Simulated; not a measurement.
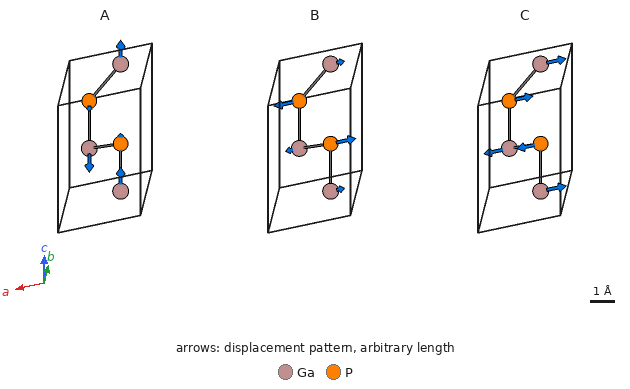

Three optical modes of solid GaP relaxed at 5 GPa at the zone centre, in no order (one member of each degenerate set). The blue arrows are the displacements of the atoms (eigenvector over the root of the mass), of arbitrary overall length and sign. A ball-and-stick model of the cell of the calculation, seen from a free direction.

All numbers below come from DFT PBEsol, scalar-relativistic, plane waves, PAW. Set-up: plane-wave cutoff 420 eV; k-point mesh 12 × 12 × 6; occupations fixed; target pressure 5 GPa; no spin polarisation.

Frequencies are those without the non-analytic (LO–TO) term.

Question: Rank the modes by frequency, softest first.

Answer: C (68 cm⁻¹), A (239 cm⁻¹), B (375 cm⁻¹). C, E₂: All motion is along a; atoms of one kind move against one another, with no net shift of any sublattice; it mainly bends the Ga–P bonds; the kinetic energy is shared as Ga 72 %, P 28 %. A, B₁: All motion is along c; atoms of one kind move against one another, with no net shift of any sublattice; the kinetic energy is shared as Ga 96 %, P 4 %. B, E₂: All motion is along a; atoms of one kind move against one another, with no net shift of any sublattice; it stretches the shortest Ga–P bonds (2.31 Å); the kinetic energy is shared as P 72 %, Ga 28 %.

The PBEsol phonon run behind this took 8.4 min of wall time on one thread of Arm Neoverse V1, with a peak memory of 1.9 GiB. The command was `dft run input.yaml --threads 1 --pin off --max-ram 3072MiB --backend cpu --events-out ev --progress --plain --runs-dir out`. The host was shared, and the program was a development build.
